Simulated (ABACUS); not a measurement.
Run report: InP, geometry relaxation (part 2 of 2)

Continued. System: InP (P6₃mc, 4 atoms in the cell). Method: Kohn-Sham DFT of a periodic cell, r2SCAN, SG15 ONCV 1.2 PBE, no spin polarisation (ABACUS 3.10.1); cutoff 1115.67 eV, 4×4×3 k-mesh, fermi-dirac of 0.05 eV. The structure derives from a Materials Project entry.

Geometry of the input (Å; fractional positions):
```
4.1681  0.0000  0.0000
-2.0841  3.6097  0.0000
0.0000  0.0000  6.8400
In 0.3333  0.6667  0.0002
In 0.6667  0.3333  0.5002
P  0.3333  0.6667  0.3748
P  0.6667  0.3333  0.8748
```

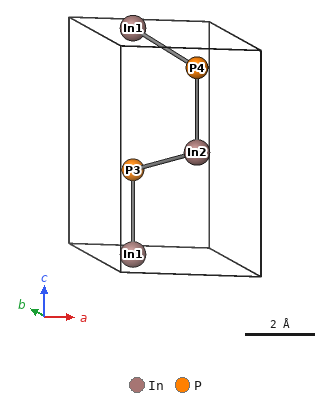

The geometry at step 1 of the log (ball-and-stick view of the cell of the calculation, seen slightly off an axis; atoms are numbered from 1 in the order of the input).

**Log, continued**
```
----------------------------------------------------------
     Energy           Rydberg                 eV
----------------------------------------------------------
 E_KohnSham     -234.0470703431      -3184.3737568726
 E_Harris       -234.0457146399      -3184.3553115842
 E_Fermi        0.5539145798         7.5363944911
----------------------------------------------------------

 PW ALGORITHM --------------- ION=   1  ELEC=   7--------------------------------

 Density error is 9.77710602008e-09
                          Error Threshold = 2.58414224165e-10
----------------------------------------------------------
     Energy           Rydberg                 eV
----------------------------------------------------------
 E_KohnSham     -234.0470704106      -3184.3737577909
 E_KS(sigma->0) -234.0470685751      -3184.3737328184
 E_Harris       -234.0459506423      -3184.3585225622
 E_band         -7.3626090113        -100.1734347000
 E_one_elec     -84.0848938633       -1144.0336722663
 E_Hartree      61.1175703563        831.5472047615
 E_xc           -33.1328400257       -450.7954152725
 E_Ewald        -177.9469032069      -2421.0918250687
 E_entropy(-TS) -0.0000036709        -0.0000499449
 E_descf        0.0000000000         0.0000000000
 E_exx          0.0000000000         0.0000000000
 E_Fermi        0.5539274822         7.5365700366
----------------------------------------------------------

 charge density convergence is achieved
 final etot is -3184.3737578 eV
 EFERMI = 7.5365700366 eV

 STATE ENERGY(eV) AND OCCUPATIONS    NSPIN == 1
[... levels at 2 further k points ...]

------------------------------------------------------------------------------------------
 TOTAL-FORCE (eV/Angstrom)
------------------------------------------------------------------------------------------
                       In1         0.0000000000         0.0000000000         0.0212095783
                       In2         0.0000000000         0.0000000000         0.0212095783
                        P1         0.0000000000         0.0000000000        -0.0212095783
                        P2         0.0000000000         0.0000000000        -0.0212095783
------------------------------------------------------------------------------------------

----------------------------------------------------------------
 TOTAL-STRESS (KBAR)
----------------------------------------------------------------
       -10.2342612244         0.0000000001         0.0000000000
         0.0000000001       -10.2342612247        -0.0000000000
         0.0000000000         0.0000000000       -13.4061400614
----------------------------------------------------------------
 TOTAL-PRESSURE: -11.291554 KBAR

 Largest gradient in force is 0.021210 eV/A.
 Threshold is 0.005000 eV/A.

 Largest gradient in stress is 13.406140 kbar.
 Threshold is 1.000000 kbar.

 Relaxation is not converged yet!
DIRECT COORDINATES
    atom                   x                   y                   z     mag                  vx                  vy                  vz
taud_In1            0.3333333333        0.6666666667        0.0003512911  0.0000        0.0000000000        0.0000000000        0.0000000000
taud_In2            0.6666666667        0.3333333333        0.5003512911  0.0000        0.0000000000        0.0000000000        0.0000000000
taud_P1            0.3333333333        0.6666666667        0.3746497089  0.0000        0.0000000000        0.0000000000        0.0000000000
taud_P2            0.6666666667        0.3333333333        0.8746497089  0.0000        0.0000000000        0.0000000000        0.0000000000

                          Volume (Bohr^3) = 675.762929
                             Volume (A^3) = 100.137615

 Lattice vectors: (Cartesian coordinate: in unit of a_0)
            +4.133861           +0.000000           +0.000000
            -2.066930           +3.580028           +0.000000
            +0.000000           +0.000000           +6.766365
 Reciprocal vectors: (Cartesian coordinate: in unit of 2 pi/a_0)
            +0.241905           +0.139664           -0.000000
            -0.000000           +0.279327           -0.000000
            +0.000000           -0.000000           +0.147790

 -------------------------------------------
 STEP OF RELAXATION : 2
 -------------------------------------------

[... set-up of the moved cell ...]

 PW ALGORITHM --------------- ION=   2  ELEC=   1--------------------------------
 Notice: Threshold on eigenvalues was too large.
 hsover_error=0.360000 > DRHO=0.000170
 Origin diag ethr = 0.010000
 New diag ethr = 0.000000

 Density error is 0.000093409792
                          Error Threshold = 0.000000471711
----------------------------------------------------------
     Energy           Rydberg                 eV
----------------------------------------------------------
 E_KohnSham     -234.0465148727      -3184.3661993110
 E_Harris       -233.8682364464      -3181.9405968818
 E_Fermi        0.5854360390         7.9652659444
----------------------------------------------------------

[... 4 further cycles ...]
 PW ALGORITHM --------------- ION=   2  ELEC=   6--------------------------------

 Density error is 0.000000004551
                          Error Threshold = 0.000000000353
----------------------------------------------------------
     Energy           Rydberg                 eV
----------------------------------------------------------
 E_KohnSham     -234.0473775021      -3184.3779359851
 E_KS(sigma->0) -234.0473770958      -3184.3779304576
 E_Harris       -234.0468046253      -3184.3701415972
 E_band         -6.5866497213        -89.6159669395
 E_one_elec     -81.5718241610       -1109.8416048435
 E_Hartree      60.2894194929        820.2796342162
 E_xc           -33.1920957217       -451.6016303772
 E_Ewald        -179.5728762997      -2443.2143239255
 E_entropy(-TS) -0.0000008125        -0.0000110550
 E_descf        0.0000000000         0.0000000000
 E_exx          0.0000000000         0.0000000000
 E_Fermi        0.5870208403         7.9868282726
----------------------------------------------------------

 charge density convergence is achieved
 final etot is -3184.37793598510 eV
 EFERMI = 7.98682827261 eV

 STATE ENERGY(eV) AND OCCUPATIONS    NSPIN == 1
[... levels at 2 further k points ...]

------------------------------------------------------------------------------------------
 TOTAL-FORCE (eV/Angstrom)
------------------------------------------------------------------------------------------
                       In1         0.0000000000         0.0000000000        -0.0133936284
                       In2         0.0000000000         0.0000000000        -0.0133936284
                        P1         0.0000000000         0.0000000000         0.0133936284
                        P2         0.0000000000         0.0000000000         0.0133936284
------------------------------------------------------------------------------------------

----------------------------------------------------------------
 TOTAL-STRESS (KBAR)
----------------------------------------------------------------
         6.6685412115        -0.0000000001         0.0000000000
        -0.0000000001         6.6685412117         0.0000000000
        -0.0000000000         0.0000000000         8.3118593013
----------------------------------------------------------------
 TOTAL-PRESSURE: 7.216314 KBAR

 Largest gradient in force is 0.013394 eV/A.
 Threshold is 0.005000 eV/A.

 Largest gradient in stress is 8.311859 kbar.
 Threshold is 1.000000 kbar.

 Relaxation is not converged yet!
DIRECT COORDINATES
    atom                   x                   y                   z     mag                  vx                  vy                  vz
taud_In1            0.3333333333        0.6666666667        0.0002936337  0.0000        0.0000000000        0.0000000000        0.0000000000
taud_In2            0.6666666667        0.3333333333        0.5002936337  0.0000        0.0000000000        0.0000000000        0.0000000000
taud_P1            0.3333333333        0.6666666667        0.3747073663  0.0000        0.0000000000        0.0000000000        0.0000000000
taud_P2            0.6666666667        0.3333333333        0.8747073663  0.0000        0.0000000000        0.0000000000        0.0000000000

                          Volume (Bohr^3) = 682.610165
                             Volume (A^3) = 101.152269

 Lattice vectors: (Cartesian coordinate: in unit of a_0)
            +4.146461           +0.000000           +0.000000
            -2.073230           +3.590940           +0.000000
            +0.000000           +0.000000           +6.793451
 Reciprocal vectors: (Cartesian coordinate: in unit of 2 pi/a_0)
            +0.241170           +0.139239           -0.000000
            -0.000000           +0.278479           -0.000000
            +0.000000           -0.000000           +0.147201

 -------------------------------------------
 STEP OF RELAXATION : 3
 -------------------------------------------

[... set-up of the moved cell ...]

 PW ALGORITHM --------------- ION=   3  ELEC=   1--------------------------------
 Notice: Threshold on eigenvalues was too large.
 hsover_error=0.360000 > DRHO=0.000084
 Origin diag ethr = 0.010000
 New diag ethr = 0.000000

 Density error is 0.000046898837
                          Error Threshold = 0.000000234218
----------------------------------------------------------
     Energy           Rydberg                 eV
----------------------------------------------------------
 E_KohnSham     -234.0474307937      -3184.3786610543
 E_Harris       -234.1320725667      -3185.5302714560
 E_Fermi        0.5761308035         7.8386617210
----------------------------------------------------------

[... 3 further cycles ...]
 PW ALGORITHM --------------- ION=   3  ELEC=   5--------------------------------

 Density error is 0.000000003647
                          Error Threshold = 0.000000000251
----------------------------------------------------------
     Energy           Rydberg                 eV
----------------------------------------------------------
 E_KohnSham     -234.0475462247      -3184.3802315746
 E_KS(sigma->0) -234.0475455132      -3184.3802218942
 E_Harris       -234.0475230275      -3184.3799159607
 E_band         -6.8744390984        -93.5315422924
 E_one_elec     -82.5007784303       -1122.4806760877
 E_Hartree      60.5946299637        824.4322357083
 E_xc           -33.1700323836       -451.3014432617
 E_Ewald        -178.9713639515      -2435.0303285726
 E_entropy(-TS) -0.0000014230        -0.0000193608
 E_descf        0.0000000000         0.0000000000
 E_exx          0.0000000000         0.0000000000
 E_Fermi        0.5747181793         7.8194419824
----------------------------------------------------------

 charge density convergence is achieved
 final etot is -3184.38023157457 eV
 EFERMI = 7.81944198237 eV

 STATE ENERGY(eV) AND OCCUPATIONS    NSPIN == 1
 1/2 kpoint (Cartesian) = 0.00000 0.00000 0.00000 (8677 pws)
       1      -6.947023       0.041667
       2      -6.763475       0.041667
       3      -6.751773       0.041667
       4      -6.751773       0.041667
       5      -6.722781       0.041667
       6      -6.722781       0.041667
       7      -6.593771       0.041667
       8      -6.593771       0.041667
       9      -6.555613       0.041667
      10      -6.555613       0.041667
      11      -4.783344       0.041667
      12      -2.910283       0.041667
      13       1.307618       0.041667
      14       6.284814       0.041667
      15       6.284814       0.041667
      16       7.288867       0.041666
      17       7.403738       0.041656
      18       7.403738       0.041656
      19       8.197892       0.000021
      20       8.698458       0.000000
      21      11.533525       0.000000
      22      11.533525       0.000000

 2/2 kpoint (Cartesian) = -0.06029 0.03481 0.00000 (8710 pws)
       1      -6.979935       0.250000
       2      -6.856657       0.250000
       3      -6.735861       0.250000
       4      -6.725005       0.250000
       5      -6.685916       0.250000
       6      -6.684853       0.250000
       7      -6.606936       0.250000
       8      -6.585732       0.250000
       9      -6.576070       0.250000
      10      -6.546601       0.250000
      11      -4.115661       0.250000
      12      -2.479459       0.250000
      13       1.489169       0.250000
      14       3.951538       0.250000
      15       4.411620       0.250000
      16       5.488142       0.250000
      17       6.539404       0.250000
      18       6.817559       0.250000
      19       9.700713       0.000000
      20       9.970642       0.000000
      21      11.798412       0.000000
      22      12.166662       0.000000

------------------------------------------------------------------------------------------
 TOTAL-FORCE (eV/Angstrom)
------------------------------------------------------------------------------------------
                       In1         0.0000000000         0.0000000000         0.0029262103
                       In2         0.0000000000         0.0000000000         0.0029262103
                        P1         0.0000000000         0.0000000000        -0.0029262103
                        P2         0.0000000000         0.0000000000        -0.0029262103
------------------------------------------------------------------------------------------

----------------------------------------------------------------
 TOTAL-STRESS (KBAR)
----------------------------------------------------------------
         0.1327865793        -0.0000000000         0.0000000000
        -0.0000000000         0.1327865793        -0.0000000000
         0.0000000000         0.0000000000        -0.1188575243
----------------------------------------------------------------
 TOTAL-PRESSURE: 0.048905 KBAR

 Largest gradient in force is 0.002926 eV/A.
 Threshold is 0.005000 eV/A.

 Largest gradient in stress is 0.132787 kbar.
 Threshold is 1.000000 kbar.

 Relaxation is converged!

 --------------------------------------------
 !FINAL_ETOT_IS -3184.3802315745688247 eV
 --------------------------------------------
```

**Trajectory as extended XYZ (Å, eV, eV/Å), 3 frames, from step=0 to step=2**
```
4
Lattice="4.1681 0.0000 0.0000 -2.0841 3.6097 0.0000 0.0000 0.0000 6.8400" Properties=species:S:1:pos:R:3:forces:R:3 step=0 energy=-3184.37376 pressure_GPa=-1.13
In    0.0000    2.4065    0.0013    0.0000   0.0000   0.0212
In    2.0841    1.2032    3.4213    0.0000   0.0000   0.0212
P     0.0000    2.4065    2.5637    0.0000   0.0000  -0.0212
P     2.0841    1.2032    5.9837    0.0000   0.0000  -0.0212
4
Lattice="4.1339 0.0000 0.0000 -2.0669 3.5800 0.0000 0.0000 0.0000 6.7664" Properties=species:S:1:pos:R:3:forces:R:3 step=1 energy=-3184.37794 pressure_GPa=0.72
In    0.0000    2.3867    0.0024    0.0000   0.0000  -0.0134
In    2.0669    1.1933    3.3856    0.0000   0.0000  -0.0134
P     0.0000    2.3867    2.5350    0.0000   0.0000   0.0134
P     2.0669    1.1933    5.9182    0.0000   0.0000   0.0134
4
Lattice="4.1465 0.0000 0.0000 -2.0732 3.5909 0.0000 0.0000 0.0000 6.7935" Properties=species:S:1:pos:R:3:forces:R:3 step=2 energy=-3184.38023 pressure_GPa=0.00
In    0.0000    2.3940    0.0020    0.0000   0.0000   0.0029
In    2.0732    1.1970    3.3987    0.0000   0.0000   0.0029
P     0.0000    2.3940    2.5456    0.0000   0.0000  -0.0029
P     2.0732    1.1970    5.9423    0.0000   0.0000  -0.0029
```

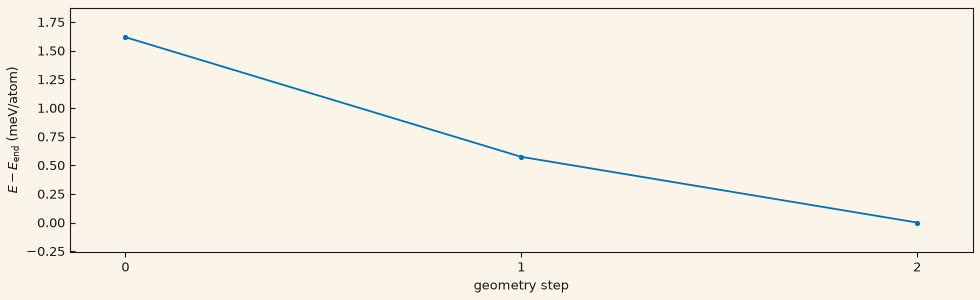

Progress of the relaxation, step by step (steps are counted from 0).

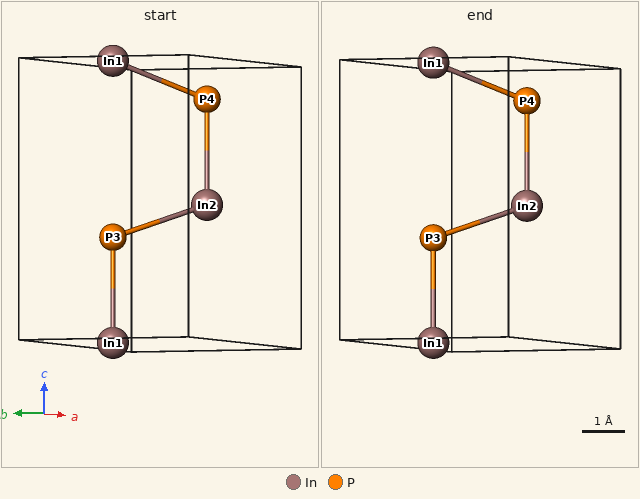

Before (left) and after (right) the relaxation, at one scale (ball-and-stick view of the cell of the calculation, seen at an oblique angle). The energy falls by 1.6 meV per atom in 2 geometry steps. Largest force component: 0.021 eV/Å at the start, 0.0029 eV/Å at the end. The pressure goes from −1.13 to 0.00 GPa. The atoms keep their places relative to the cell (all moves are under 0.005 Å). The drawn cell changes as follows: a = b 4.168 → 4.146 Å (−0.5 %), c 6.840 → 6.793 Å (−0.7 %); the volume changes by −1.7 %. Among the contacts that change: In1–P3 2.562 → 2.544 Å, In1–P4 2.555 → 2.541 Å. The space group stays P6_3mc (No. 186). (Atoms are counted from 1 in the order of the input.)

**Results in brief**

```csv
quantity,value
outcome,converged
space group (tolerance 0.01 Å),P6₃mc (186)
electrons treated,36
free energy,−3184.3802 eV
Fermi energy,7.819 eV
gap on the k-point mesh,0.79 eV
pressure,0.00 GPa
final volume,101.15 Å³
largest force (length of the vector) at the end,0.003 eV/Å
final cell,"a = 4.146 Å, b = 4.146 Å, c = 6.793 Å, α = 90.00°, β = 90.00°, γ = 120.00°"
```

Hardware: 4 MPI ranks of AMD EPYC 9R45 (Zen 5). The host was shared with other jobs.
